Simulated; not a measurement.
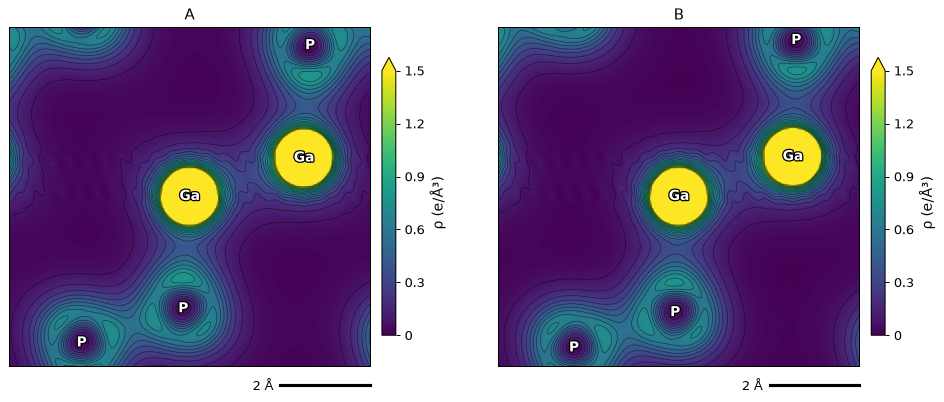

GaP. The valence electron density of two cells that differ in size and shape, on the (101̄) plane of each (indices in the axes of the calculation cell), at one length scale and on one colour scale: B has 26.5 Å³ an atom and A 24.6.

Method: DFT LDA, scalar-relativistic, plane waves, PAW.

The larger cell:

```yaml
crystal:
  lattice:
    - [4.19691, 0.00000, 0.00000]
    - [-2.09846, 1.21154, 6.94527]
    - [2.09846, -3.63463, 0.00000]
  atoms:
    - { symbol: Ga, position: [0.43537, 0.30612, 0.43537] }
    - { symbol: Ga, position: [0.56463, 0.69388, 0.56463] }
    - { symbol: P, position: [0.05739, 0.17217, 0.05739] }
    - { symbol: P, position: [0.94261, 0.82783, 0.94261] }
```

The smaller cell: a = 4.041 Å, b = 7.327 Å, c = 4.041 Å, α = 106.01°, β = 60.00°, γ = 106.01°.

**What does the compression do to the bonding and the properties?**

From the larger cell to the smaller, the shortest Ga–P contact goes from 2.60 to 2.51 Å, and the density at its midpoint from 0.38 to 0.43 e/Å³; P–P goes from 2.39 to 2.39 Å; the pressure goes from −12 to −11 GPa.

Of two timed runs behind this (LDA single point; inputs of 4 atoms), the shorter took 31 s of wall time and the longer 44 s, on one thread of Intel Xeon at 2.7 GHz. Launch command: `dft run input.yaml --threads 1 --pin off --max-ram 2560MiB --backend cpu --events-out ev --progress --plain --runs-dir out`. The hosts were shared, and the program was a development build.
